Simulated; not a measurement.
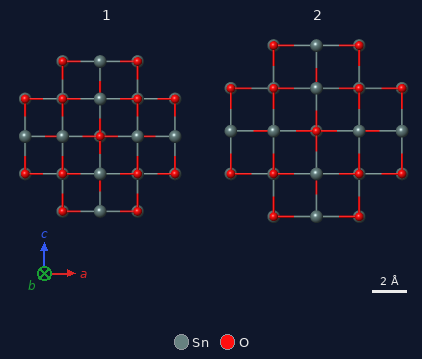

Two geometries of crystalline SnO (a generated structure, set up in Fm-3m) (coarse preliminary run), drawn at one scale. One is the start of a relaxation, the other its converged end. Style: ball-and-stick. Shown: the conventional cell (4 times the calculation's cell), along the b axis. Lengths and directions refer to the drawn axes.

All numbers below come from DFT PBE, scalar-relativistic, plane waves, PAW. (plane-wave cutoff 420 eV; k-point mesh 8 × 8 × 8; occupations gaussian; smearing width 0.1 eV; no spin polarisation; cell and atoms relaxed; force threshold 0.05 eV/Å; at most 60 steps)

Which geometry has the lower energy?

Answer. Structure 2 is the relaxed one. Case: Ni → Sn on all its sites, cell and atoms relaxed. Over 6 accepted moves (8 points after the start) the energy falls by 1080 meV per atom. All forces vanish by symmetry, so only the cell relaxes. The pressure goes from 90.02 to 0.10 GPa. At 2 points the geometry stayed and the basis and grid were re-selected for the new cell (energy shift of 80.9 meV per atom at most each time). No atom moves by more than 0.005 Å relative to the cell. The drawn cell changes as follows: a = b = c 4.479 → 5.114 Å (+14.2 %); the volume changes by +48.8 %. Near-neighbour distances that change, for instance: O–Sn 2.240 → 2.557 Å. The space group stays Fm-3m (No. 225).

Cost: the PBE cell relaxation behind this (2 atoms in its input) took 13 s (wall time) on one thread of Intel Xeon Platinum 8259CL (Skylake/Cascade Lake), with a peak memory of 0.37 GiB. Command: `dft run input.yaml --threads 1 --pin off --max-ram 2560MiB --backend cpu --events-out ev --progress --plain --runs-dir out`. The host was shared, so the time is rough. The program was a development build.
